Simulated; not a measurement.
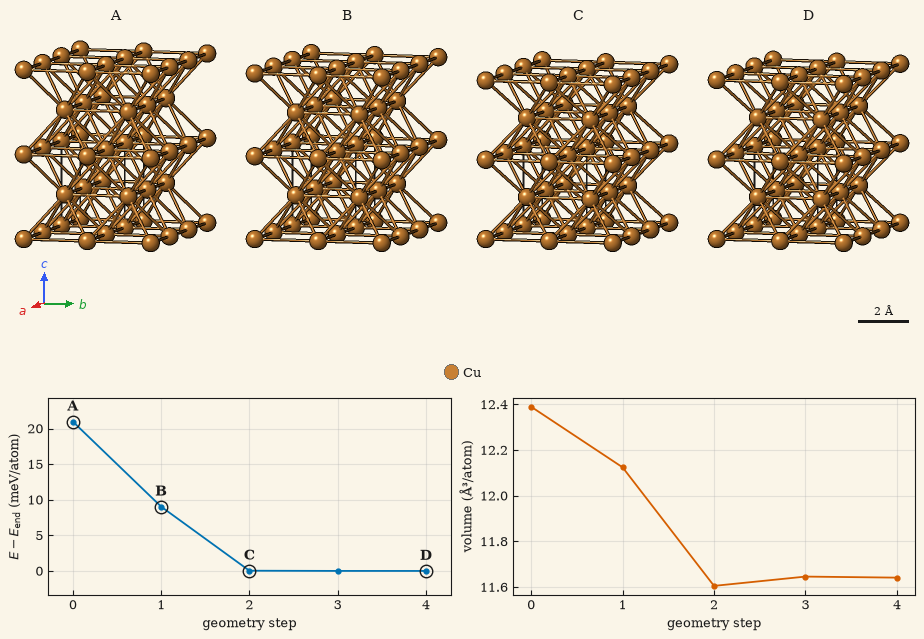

Frames of a relaxation of solid Cu (set up in I4/mmm), marked on the history of the run. A ball-and-stick model of the cell of the calculation, repeated 3 × 2 × 2 with one cell outlined, seen slightly off an axis.

Case: biaxial strain in the a-b plane of +6.0 %; c and atoms relaxed.

These are results of DFT r2SCAN, scalar-relativistic, plane waves, PAW, not measurements. Set-up: plane-wave cutoff 500 eV; k-point mesh 20 × 20 × 14; occupations gaussian; smearing width 0.1 eV; no spin polarisation; cell relaxed at fixed a, b, gamma; force threshold 0.008 eV/Å; at most 40 steps.

### What happens along the run?

The run was cut off at its time limit before it had confirmed the relaxation, so the last structure need not be the relaxed one. Over 4 geometry steps the energy falls by 21.0 meV per atom. All forces vanish by symmetry, so only the cell relaxes. The pressure goes from −10.50 to −2.29 GPa. No atom moves by more than 0.005 Å relative to the cell. The volume changes by −6.0 %, with a = b unchanged at 2.681 Å, c 3.448 → 3.240 Å (−6.0 %). Near-neighbour distances that change, for instance: Cu–Cu 2.562 → 2.493 Å. The space group stays I4/mmm (No. 139). The run took 6.4 min on 1 thread of Intel(R) Xeon(R) Processor @ 2.50GHz (Skylake/Cascade Lake), with other jobs on the host, peak memory 0.64 GiB. From step 0 to 1: volume −2.1 %, energy −11.9 meV per atom. From step 1 to 2: volume −4.3 %, energy −9.0 meV per atom. From step 2 to 4: volume +0.3 %, energy 0.0 meV per atom.

```csv
step,"E − E(0), meV/atom","pressure, GPa","volume, Å³/atom"
0,0.00,-10.50,12.390
1,-11.94,-7.95,12.124
2,-20.93,-1.81,11.605
3,-20.96,-2.35,11.646
4,-20.96,-2.29,11.641
```
